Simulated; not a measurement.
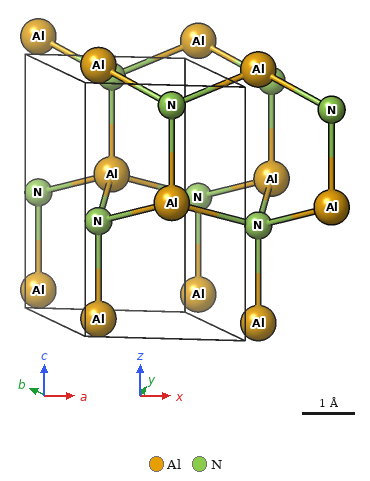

Solid AlN (P6_3mc): the cell is strained equally along x and y and separately along z, with the atoms kept at their fractional coordinates. x, y and z are the Cartesian axes of the input. The picture shows the reference cell. A ball-and-stick model of the cell of the calculation, repeated 2 × 2 × 1 with one cell outlined, seen slightly off an axis.

Computed with DFT PBEsol, scalar-relativistic, plane waves, PAW. (plane-wave cutoff 420 eV; k-point mesh 12 × 12 × 6; occupations gaussian; smearing width 0.05 eV; no spin polarisation). Energies (free energies at the smearing named) are counted from the cell as listed in its source, which wasn't relaxed.

The input:
```yaml
crystal:
  lattice:
    - [3.1110021516, 0.0, 0.0]
    - [-1.5555010758, 2.6942068945, 0.0]
    - [0.0, 0.0, 4.978]
  atoms:
    - { symbol: Al, position: [0.3333333333, 0.6666666667, 0.0] }
    - { symbol: Al, position: [0.6666666667, 0.3333333333, 0.5] }
    - { symbol: "N", position: [0.3333333333, 0.6666666667, 0.385] }
    - { symbol: "N", position: [0.6666666667, 0.3333333333, 0.885] }
basis:
  ecutwfc: 420
kpoints:
  mp_grid: { grid: [12, 12, 6] }
hamiltonian:
  xc: pbesol
scf:
  occupations: { method: gaussian, width: 0.05 }
output:
  forces: true
  stress: true
  eigenvalues: true
  write_density: true
  write_potential: true
  elf: true
  volumetric_format: npy
```

Launched with:
```bash
dft run input.yaml --threads 1 --pin off --max-ram 2560MiB --backend cpu --events-out ev --progress --plain --runs-dir out
```

**Predict the energy profile on a grid with rows −0.030, −0.015, 0.000, 0.015, 0.030 and columns −0.030, −0.015, 0.000, 0.015, 0.030 (strain along x and y; strain along z).**

Rows: strain along x and y; columns: strain along z; values in meV/atom.

```csv
,−0.030,−0.015,0.000,0.015,0.030
−0.030,61.7,47.7,40.9,40.6,46.1
−0.015,27.4,15.6,11.0,12.8,20.2
0.000,12.0,2.5,0.0,3.7,13.0
0.015,13.5,6.1,5.6,11.1,22.2
0.030,29.7,24.3,25.7,33.1,45.8
```

In pairs of (strain along x and y; strain along z): the lowest computed point lies at (0.000, 0.000) (0.0 meV/atom), the highest at (−0.030, −0.030) (61.7 meV/atom). The valley is tilted: raising the in-plane strain is made harder by raising the strain along z. Over the ranges scanned the energy rises more along the first axis, the in-plane strain. The pressure runs from −14.6 GPa at (0.030, 0.030) to 22.7 GPa at (−0.030, −0.030).

As a map, interpolated between the computed points (dots):

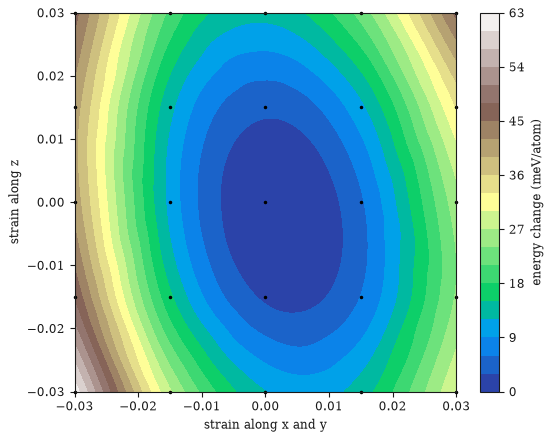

Timing: 25 of the runs behind this (PBEsol single point; inputs of 4 atoms) needed 3.1 to 5.3 s of wall time each (median 3.8 s), on one thread of Arm Neoverse V2. The hosts were shared with other jobs. The program was a development build.
